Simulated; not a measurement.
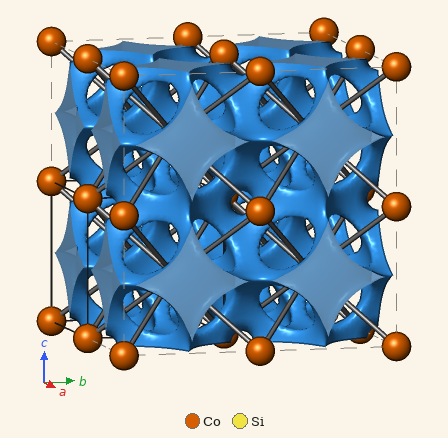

The blue surface encloses the points that the centre of a probe sphere of radius 0.10 Å can occupy in CoSi (Pm-3m, No. 221), computed on a grid of about 0.11 Å (2×2×2 cells shown, view slightly off an axis; pale faces close the region where the box cuts it).

Atoms are hard spheres with covalent radii (Cordero): Co 1.26 Å, Si 1.11 Å.

Origin of the cell: coordinates from a relaxation with DFT PBEsol, scalar-relativistic, plane waves, PAW.

```xyz
2
Lattice="2.7521 0.0000 0.0000 0.0000 2.7521 0.0000 0.0000 0.0000 2.7521" Properties=species:S:1:pos:R:3 pbc="T T T"
Co    0.0000    0.0000    0.0000
Si    1.3760    1.3760    1.3760
```

Q: Is the space open to the probe made of pockets or channels?

A: Where they connect, they form a three-dimensional network.

Q: What share of the cell can the probe's centre reach?

A: About 17 % of the volume (3.4 Å³ of 20.8 Å³).

Q: Give the largest included and the largest free sphere.

A: The largest sphere that fits anywhere has a diameter of 0.72 Å; the largest that can travel through the crystal, about 0.5 Å.

Q: How does the connectivity change as the probe shrinks?

A: Below a radius of about 0.24 Å the space forms a three-dimensional network. These are grid estimates, good to about 0.05 Å.

Run time: the PBEsol cell relaxation behind this (2 atoms in its input) took 54 s of wall time on one thread of Arm Neoverse V2, with a peak memory of 0.39 GiB. Launch command: `dft run input.yaml --threads 1 --pin off --max-ram 2560MiB --backend cpu --events-out ev --progress --plain --runs-dir out`. The host was shared, so the time is rough. The program was a development build.
